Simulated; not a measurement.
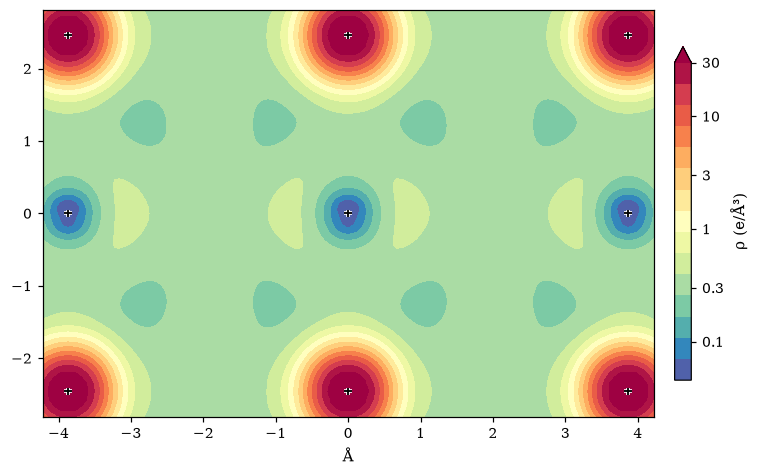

The valence charge density (pseudo) on a plane through atoms (crosses mark nuclei in the plane).

Level of theory: DFT PBEsol, scalar-relativistic, plane waves, PAW.

Candidates:
A. CoSi6W3 (slab), a = 3.20 Å, b = 4.52 Å, c = 26.91 Å, α = 90.00°, β = 90.00°, γ = 110.76°. Relaxed with some atoms or directions held in place (force components of up to 1.6 eV/Å remain); spin-polarised.
B. SiNi2, a = 3.87 Å, b = 3.87 Å, c = 4.92 Å, α = 90.00°, β = 90.00°, γ = 120.00°. Space group P6₃/mmc; computed without spin polarisation.

**Which candidate gave the map?**

Candidate B: SiNi2 on the (100) plane of the conventional cell, which holds Si and Ni. Si–Ni (2.46 Å): ρ at the midpoint is about 0.36 e/Å³.

Timing: of two timed runs behind this (inputs of 6 to 10 atoms), the shorter took 70 s of wall time and the longer 6.6 min, on 1 to 2 threads of Arm Neoverse V2 or Intel Xeon 6975P-C (Granite Rapids). The hosts were shared, and the program was a development build.
